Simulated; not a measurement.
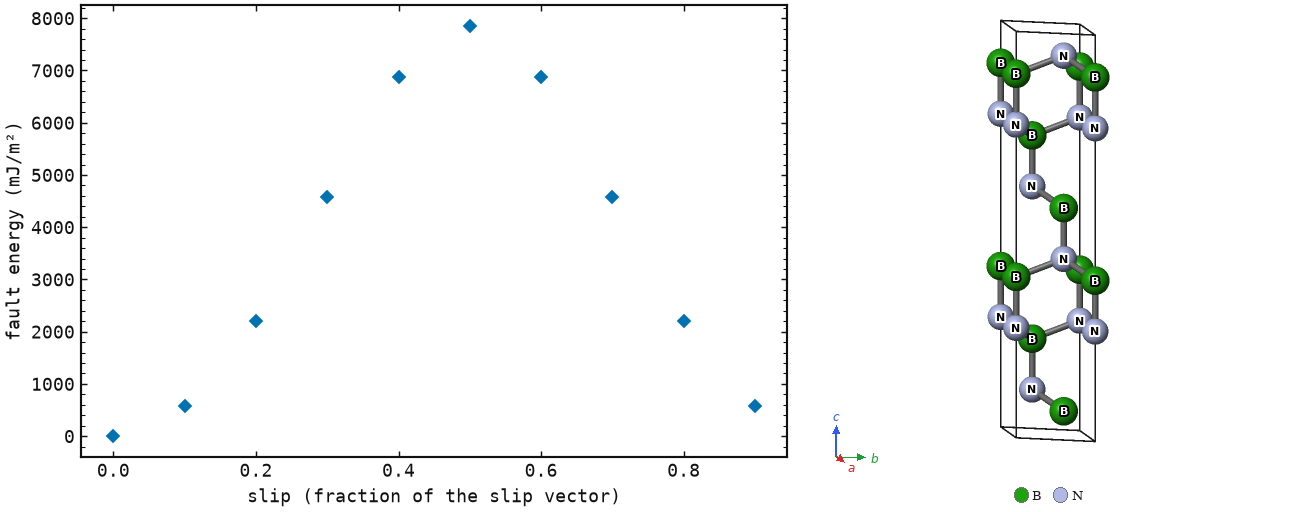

The plot gives the computed fault energy against slip for BN, space group F-43m (No. 216). The cell is drawn beside the plot.

The given structure:
```yaml
crystal:
  lattice:
    - [1.81300, -1.81300, 0.00000]
    - [1.81300, 0.00000, -1.81300]
    - [7.25200, 7.25200, 7.25200]
  atoms:
    - { symbol: B, position: [0.66667, 0.66667, 0.06247] }
    - { symbol: B, position: [0.00000, 0.00000, 0.89580] }
    - { symbol: B, position: [0.33333, 0.33333, 0.22913] }
    - { symbol: B, position: [0.66667, 0.66667, 0.56247] }
    - { symbol: B, position: [0.00000, 0.00000, 0.39580] }
    - { symbol: B, position: [0.33333, 0.33333, 0.72913] }
    - { symbol: N, position: [0.66667, 0.66667, 0.43747] }
    - { symbol: N, position: [0.00000, 0.00000, 0.27080] }
    - { symbol: N, position: [0.33333, 0.33333, 0.60413] }
    - { symbol: N, position: [0.66667, 0.66667, 0.93747] }
    - { symbol: N, position: [0.00000, 0.00000, 0.77080] }
    - { symbol: N, position: [0.33333, 0.33333, 0.10413] }
```

How it was computed, with an electronic-structure code: rigid slide of a crystal across a plane by tilting cell vector c, one fault a cell, unrelaxed, by plane-wave density functional theory with PAW datasets, free energies less that of the undisturbed cell; scalar-relativistic. Level: PBE, no spin polarisation.

wave cutoff 420 eV; k mesh 10×10×2; occupations Gaussian; smearing width 0.05 eV; k shift (0, 0, 0) (mesh steps); start as given; height of the cut 0 (fraction of cell vector c); slip vector (1, 0) (multiples of cell vectors a and b).

The points at slip 0.6, 0.7, 0.8 and 0.9 follow from computed ones by symmetry.

From this curve and the settings, what does the calculation give for the shear traction and gap on the k mesh at the same points?

The shear traction goes from 0 GPa at slip 0.0 to −44 GPa at 0.9, not monotonically, with a high of 98 GPa at 0.3 and a low of −98 GPa at 0.7. The gap on the k mesh stays open and runs from 4.462 eV at slip 0.0 to 4.101 eV at 0.9, with its least value, 2.433 eV, at 0.4.

```tsv
slip (fraction of the slip vector)	shear traction (GPa)	gap on the k mesh (eV)
0.0	0	4.462
0.1	44	4.101
0.2	82	3.564
0.3	98	2.873
0.4	72	2.433
0.5	0	2.847
0.6	-72	2.433
0.7	-98	2.873
0.8	-82	3.564
0.9	-44	4.101
```

Note: reference crystal is not relaxed.

Run times: 6 of the runs behind this (PBE single point; inputs of 12 atoms) needed 2.8 to 11 s of wall time each (median 11 s), on 2 threads of AMD EPYC 7R43 (Zen 3) or Arm Neoverse V2. Launch command: `dft run input.yaml --threads 2 --pin off --max-ram 5120MiB --backend cpu --events-out ev --progress --plain --runs-dir out`. The hosts were shared with other jobs. The program was a development build.
